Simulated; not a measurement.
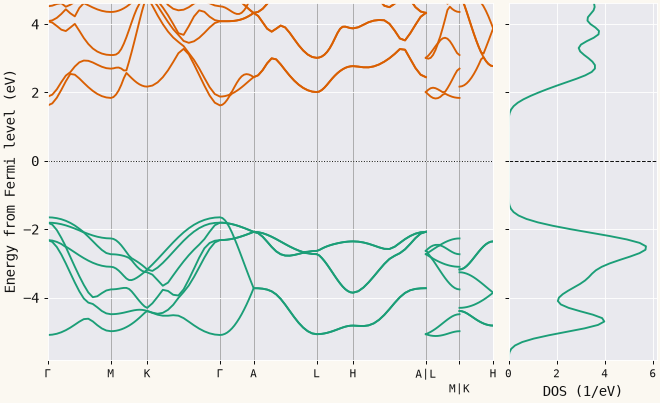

Band structure and density of states. Energies are counted from the Fermi level. The DOS curve is built from the levels of the k mesh with Gaussians 0.55 eV wide, which also blur the band edges; ripples of that width can come from the mesh.

What lattice type does the k path imply?

Answer. A hexagonal (primitive) lattice: the path Γ–M–K–Γ–A–L–H–A|L–M|K–H runs through the special points of its Brillouin zone.

System: wurtzite MgTe, space group P6_3mc (No. 186), 4 atoms in the cell.

```xyz
4
Lattice="4.5200 0.0000 0.0000 -2.2600 3.9144 0.0000 0.0000 0.0000 7.3300" Properties=species:S:1:pos:R:3 pbc="T T T"
Te    2.2600    1.3048    6.4870
Te    0.0000    2.6096    2.8220
Mg    2.2600    1.3048    3.6650
Mg    0.0000    2.6096    0.0000
```

r2SCAN, built-in PAW, no spin polarisation, no spin-orbit coupling, 7×7×4 k mesh, 500 eV cutoff, Fermi-Dirac smearing of 0.05 eV.

Read off the fundamental gap and say whether it is direct.

Answer. The material is gapped. The gap along this path is 3.27 eV and direct: both edges lie at Γ.

Spin-orbit coupling is left out, which matters for Te. The PAW data sets were made with another functional. LDA, GGA and most meta-GGA functionals understate gaps.

Time and hardware: a run of the r2SCAN band structure behind this (4 atoms in its input) took 35 s on one thread of Intel Xeon at 2.3 GHz, with a peak memory of 0.85 GiB. Launch command: `dft run input.yaml --threads 1 --pin off --max-ram 3584MiB --backend cpu --events-out ev --progress --plain --runs-dir out`. The host was shared, and the program was a development build.
